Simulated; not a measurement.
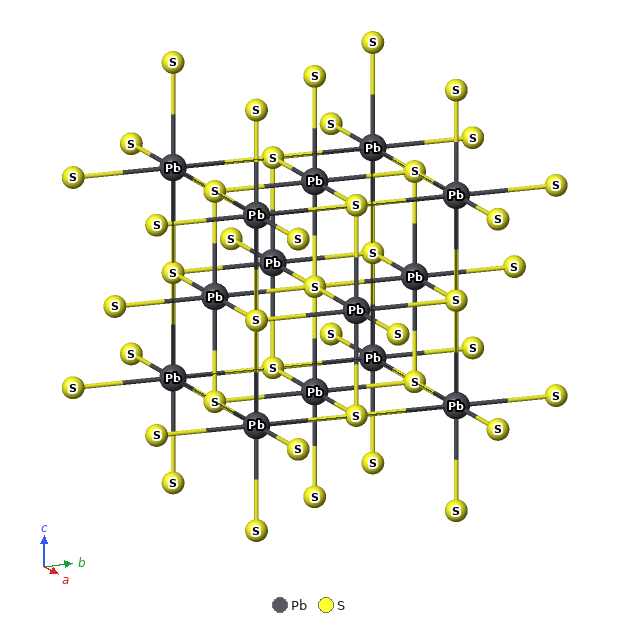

The image is a ball-and-stick drawing of a crystal, viewed slightly off an axis. Lines trace the edges of the conventional unit cell. Some neighbours outside the box are added.

PbS, space group Fm-3m (No. 225), a = 6.23 Å, b = 6.23 Å, c = 6.23 Å, α = 90.00°, β = 90.00°, γ = 90.00°.

Results below were computed with DFT PBE+D3(BJ), scalar-relativistic, plane waves, PAW; the settings were an energy cutoff of 420 eV, k-points about 0.17 Å⁻¹ apart, Gaussian smearing of 0.03 eV, no spin polarisation.

Is the electronic structure metallic or gapped?

Answer. A semiconductor at this level, with a gap of 0.78 eV on the k-mesh (the true edges may lie between mesh points, so the gap can be somewhat smaller).

Under what pressure is the structure?

Answer. The computed pressure is -4.2 GPa (stretched: it would shrink).

The initial geometry was a structure as deposited in the Crystallography Open Database. The cell was then strained or its atoms displaced on purpose. It went into a calculation with the program.

At this level of theory the cell isn't at rest (stretched, at -4 GPa), so its distances can differ from those at equilibrium, the more so the softer the solid.

The PBE+D3(BJ) single point behind this (2 atoms in its input) took 2.7 s on one thread (processor not recorded). The program was a development build.
